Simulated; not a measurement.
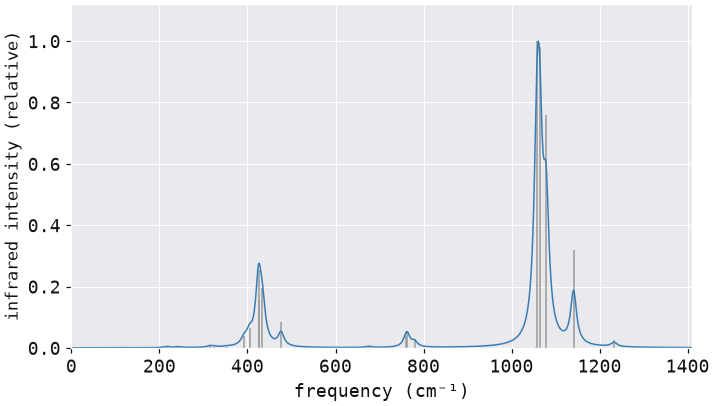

Plotted: infrared spectrum of the zone-centre phonons. Lines are broadened by Lorentzians of 16 cm⁻¹ full width; the spectrum is scaled to its strongest line. These are zero-field (TO) frequencies; inactive modes don't show.

Computed with an electronic-structure code: perturbation theory at the zone centre of a relaxed insulator, optical modes (intensities summed over a level), dielectric tensors and Born charges, a negative frequency is imaginary, spin-unpolarised plane waves. Level: PBEsol.

Question: For which of these solids was it computed?
A. SiO₂, C222_1 (No. 20), 15.3 Å³/atom
B. TiO₂, I4/m (No. 87), 11.8 Å³/atom
C. ZrO₂, Pnma (No. 62), 11.8 Å³/atom

Answer: A, SiO₂: strongest line at 1057.7, highest clear line at 1141.0 cm⁻¹. The others give: TiO₂, strongest line at 815.6, highest clear line at 815.6 cm⁻¹; ZrO₂, strongest line at 310.7, highest clear line at 553.4 cm⁻¹.

For SiO₂, limits of the calculation: empty bands loosely converged; reference bands not vouched for.

For TiO₂, limits of the calculation: empty bands loosely converged; response not fully shown to be converged on the k mesh; reference bands not vouched for.

For ZrO₂, limits of the calculation: empty bands loosely converged; reference bands not vouched for.

Timing: 3 timed runs behind this (PBEsol phonon) took 34 s to 2 min of wall time each, on one NVIDIA H100 GPU, with 2 threads of AMD EPYC 7R13 (Zen 3). The hosts were shared, so the times are rough. The program was a development build.
